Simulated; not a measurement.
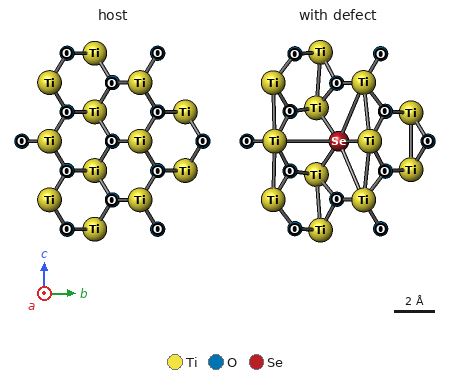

Left: perfect TiO$_{2}$. Right: the same region with one point defect, after relaxing the atoms in a supercell of 24 sites. Style: ball-and-stick. Shown: the atoms within 5.4 Å of one point, in a slice 3.4 Å thick across the line of sight, along the a axis.

Theory: DFT PBE+U, scalar-relativistic, plane waves, PAW. Settings: plane-wave cutoff 420 eV; k-point mesh 2 × 2 × 2; occupations gaussian; smearing width 0.01 eV; U Ti 4.0 eV; no spin polarisation. The cell is small and the k-mesh coarse, so the numbers are rough. The axes drawn are those of the host's conventional cell.

Q: Which defect is it?

A: An oxygen atom is replaced by selenium.

The charge state of the cell is 0.

Q: How does the lattice respond?

A: In the host the O atom has 3 Ti at 1.97 to 2.01 Å; the Se atom ends with 3 Ti at 2.24 to 2.36 Å, 1 O at 2.49 Å. Of the host's atoms, a titanium atom moves furthest from its site, by 0.37 Å. The Se atom itself moves about 0.14 Å from where it was put, the exact value depending on how a shift of the host is counted. Relaxing the atoms from the host's sites lowers the energy by 5.57 eV. At a tolerance of 0.02 Å the relaxed supercell has space group Imm2.

Wall time of the runs with 24 atoms in the input, where recorded: PBE+U single point, 4.6 s; PBE+U relaxation, 53 s. They ran on 4 threads of Arm Neoverse V1. The times give a sense of scale, and aren't a controlled comparison. The machines were shared, so the times are rough. The program was a development build.
